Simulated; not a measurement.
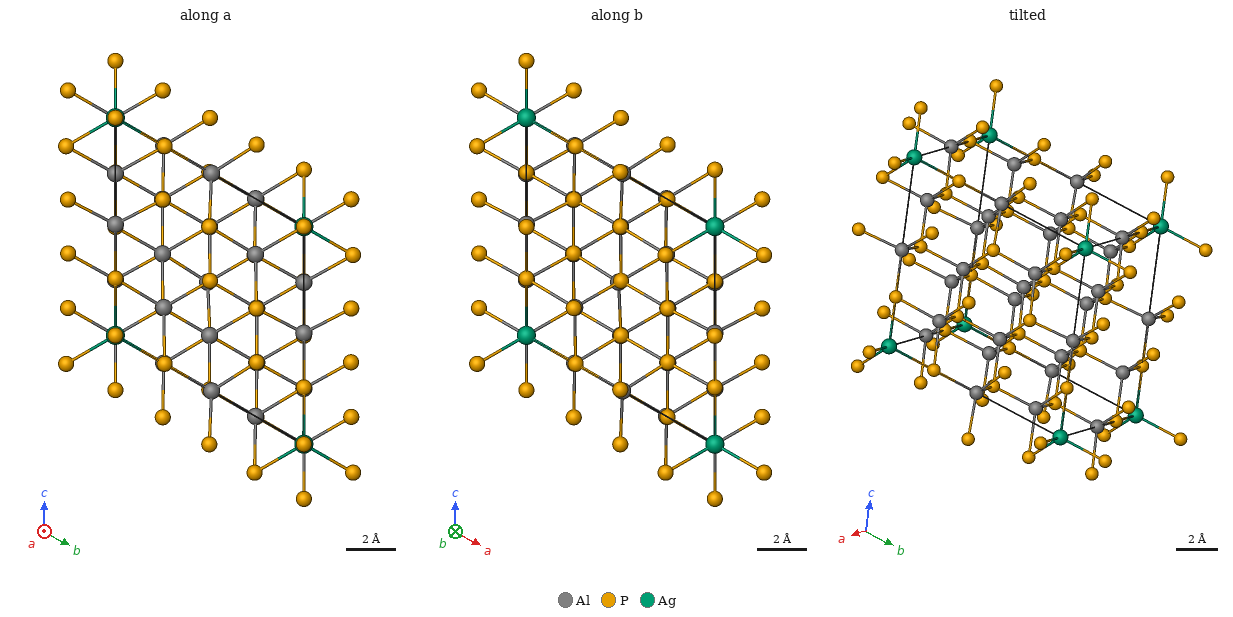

Structure drawing (ball-and-stick), viewed along the a axis, along the b axis and slightly off an axis. Thin lines show the simulation cell, with boundary atoms drawn in all their periodic places. A few atoms beyond the faces are included.

The composition is Al16AgP16.

Question: What is the coordination of Ag?

Answer: Each Ag has four P in a tetrahedral arrangement at about 2.5 Å. Some metal-metal contacts may not be counted.

Question: Describe the coordination of Al.

Answer: Four P in a tetrahedral arrangement at about 2.3 to 2.4 Å. Some metal-metal contacts may not be counted.

Question: How do the bonded atoms link up through the crystal?

Answer: The bonds build a three-dimensional framework.

The cell started as a structure listed in the Materials Project, repeated into a supercell with a point defect put in. Later steps of the study changed the cell or its atoms. The atoms were relaxed in a fixed cell with DFT PBEsol, scalar-relativistic, plane waves, PAW.

Run time: a run of the PBEsol relaxation behind this (33 atoms in its input) took 46 s (wall time) on 4 threads of Arm Neoverse V2, with a peak memory of 1.6 GiB. The host was shared, so the time is rough. The program was a development build.
